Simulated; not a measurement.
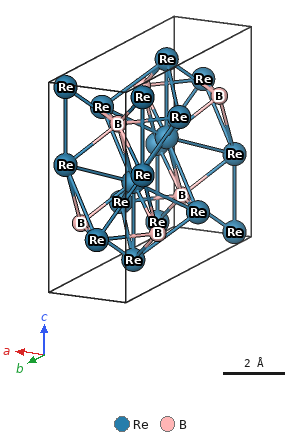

Lattice vibrations of a crystal of Re3B, space group Cmcm (No. 63), at the zone centre. The picture is a ball-and-stick view of the conventional cell (2 times the calculation's cell), seen from a free direction. Lengths and directions refer to the drawn axes.

Method: DFT LDA, scalar-relativistic, plane waves, PAW.

The input:
```yaml
crystal:
  lattice:
    - [1.4336386298, -4.6388544802, 0.0]
    - [1.4336386298, 4.6388544802, 0.0]
    - [0.0, 0.0, 7.2390953555]
  atoms:
    - { symbol: Re, position: [0.5753624825, 0.4246375175, 0.25] }
    - { symbol: Re, position: [0.4246375175, 0.5753624825, 0.75] }
    - { symbol: Re, position: [0.8667395081, 0.1332604919, 0.0645751912] }
    - { symbol: Re, position: [0.1332604919, 0.8667395081, 0.5645751912] }
    - { symbol: Re, position: [0.1332604919, 0.8667395081, 0.9354248088] }
    - { symbol: Re, position: [0.8667395081, 0.1332604919, 0.4354248088] }
    - { symbol: B, position: [0.2546223748, 0.7453776252, 0.25] }
    - { symbol: B, position: [0.7453776252, 0.2546223748, 0.75] }
basis:
  ecutwfc: 420
kpoints:
  mp_grid: { grid: [12, 12, 6] }
hamiltonian:
  xc: lda
scf:
  occupations: { method: fermi_dirac, width: 0.15 }
output:
  eigenvalues: true
phonons:
  method: dfpt
  eigenvectors: true
```

Command:
```bash
dft run input.yaml --threads 2 --pin off --max-ram 6144MiB --backend cpu --events-out ev --progress --plain --runs-dir out
```

The frequencies depend somewhat on the k-mesh and the smearing.

Which optical modes does it have, at what frequencies, and is it stable there?

Answer. The calculation's cell holds 8 atoms, so there are 21 optical modes, in 20 levels when close ones are counted together. No level is unstable.

```csv
level,symmetry,frequency (cm⁻¹),activity
1,B₁u,87,infrared-active
2,B₃g,93,Raman-active
3,B₁g,129,Raman-active
4,B₁g,132,Raman-active
5,A_g,138,Raman-active
6,A_u,149,silent
7,B₃g,151,Raman-active
8,B₃u,162,infrared-active
9,B₂u,178,infrared-active
10,two close modes,182,not assigned
11,B₁u,184,infrared-active
12,B₃g,191,Raman-active
13,B₂u,194,infrared-active
14,A_g,201,Raman-active
15,B₁u,455,infrared-active
16,B₃g,470,Raman-active
17,B₂u,552,infrared-active
18,A_g,554,Raman-active
19,B₃u,670,infrared-active
20,B₁g,672,Raman-active
```

In this calculation the crystal has no gap, so free carriers would screen its infrared response.

The displacement patterns, 6 of the levels:

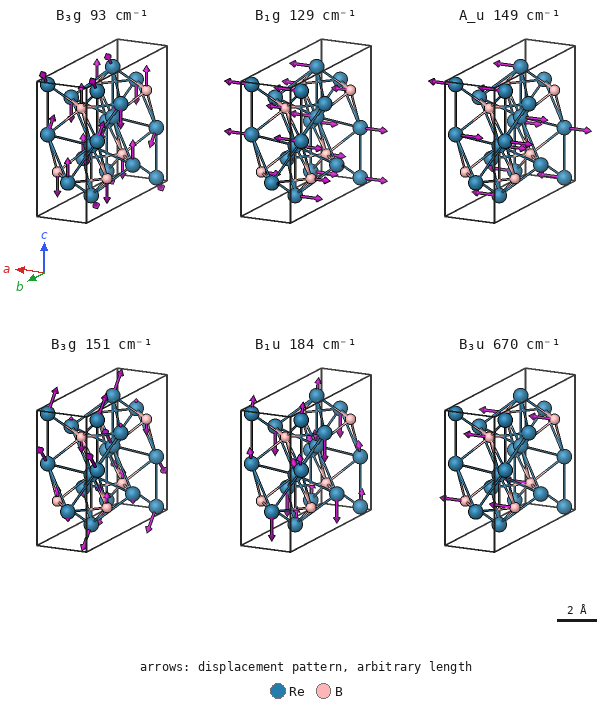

Timing: the LDA phonon run behind this took 29 min (wall time) on 2 threads of Intel Xeon at 2.5 GHz (Skylake/Cascade Lake), with a peak memory of 3.9 GiB. The host was shared, so the time is rough. The program was a development build.
